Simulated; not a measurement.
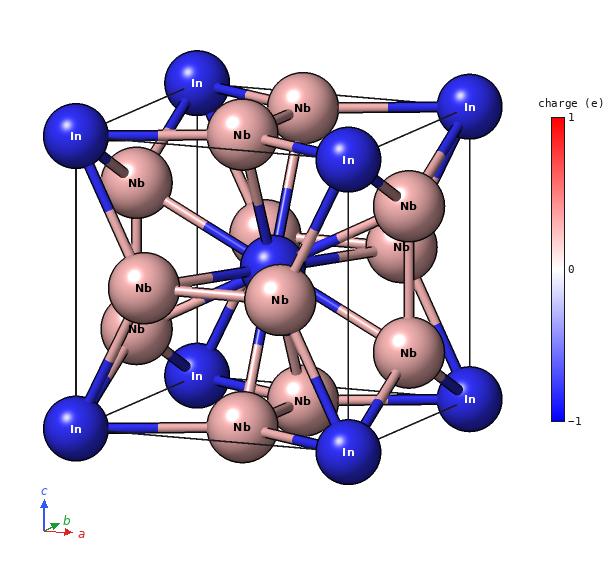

Structure drawing (ball-and-stick), viewed slightly off an axis. The edges of the simulation cell are marked. The atoms of this Nb$_{3}$In cell are coloured by their Bader charge.

Level of theory and settings: DFT, PAW plane waves, r2SCAN, wavefunction cutoff 500 eV, 7×7×7 k-mesh, Fermi-Dirac smearing of 0.029 eV, no spin polarisation.

Interpret the colouring.

Most positive: Nb; most negative: In. Charges: about Nb +0.3 e; In -0.8 e.

Note that this is a structure as deposited in the Crystallography Open Database, scaled to 100.8 % of the listed volume, and that it hasn't been relaxed. An electronic-structure calculation with the program was run on it.

Timing: the run behind this (8 atoms in its input) took 1.9 min on one thread (processor not recorded). The program was a development build.
